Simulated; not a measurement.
Cell and atoms:

```
CELL_PARAMETERS angstrom
3.77170 0.00000 0.00000
-1.88585 3.26639 0.00000
0.00000 0.00000 4.82183
ATOMIC_POSITIONS crystal
Pt 0.00000 0.00000 0.00000
Se 0.33333 0.66667 0.26554
Se 0.66667 0.33333 0.73446
```

Question: Characterise the structure given above.

Answer: Formula: PtSe₂. Symmetry: P-3m1 (No. 164), primitive hexagonal lattice. This arrangement goes by the name cadmium iodide (CdI₂, 1T) type. The cell holds 3 atoms (1 Pt, 2 Se), Z = 1. The Pt atoms are each bonded to six Se in a distorted octahedral arrangement at 2.53 Å. Se is linked to three Pt in a trigonal pyramidal arrangement at 2.53 Å. The bonds build PtSe2 layers parallel to (001).

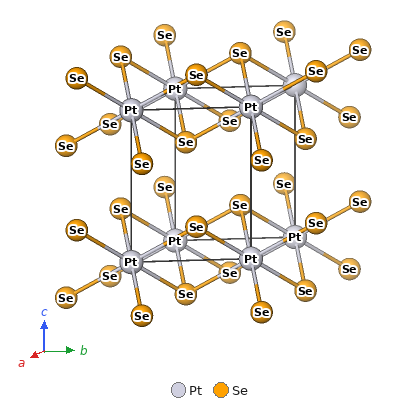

The figure gives a ball-and-stick picture of the atoms, viewed slightly off an axis. The conventional unit cell is outlined; an atom on or near a face, edge or corner is repeated at each equivalent position. Periodic images bonded to atoms of the box are shown as well. Colours: platinum light grey, selenium orange.

Provenance: a structure as deposited in the Crystallography Open Database. Earlier steps of the study may have refined or changed the cell and positions. It went into a calculation with the program.

Time and hardware: a run of the PBE+D3(BJ) single point behind this (3 atoms in its input) took 7.1 s on one thread of AMD EPYC 7R43 (Zen 3), with a peak memory of 0.51 GiB. Command: `dft run input.yaml --threads 1 --pin off --max-ram 2560MiB --backend cpu --events-out ev --progress --plain --runs-dir out`. The host was shared, so the time is rough. The program was a development build.
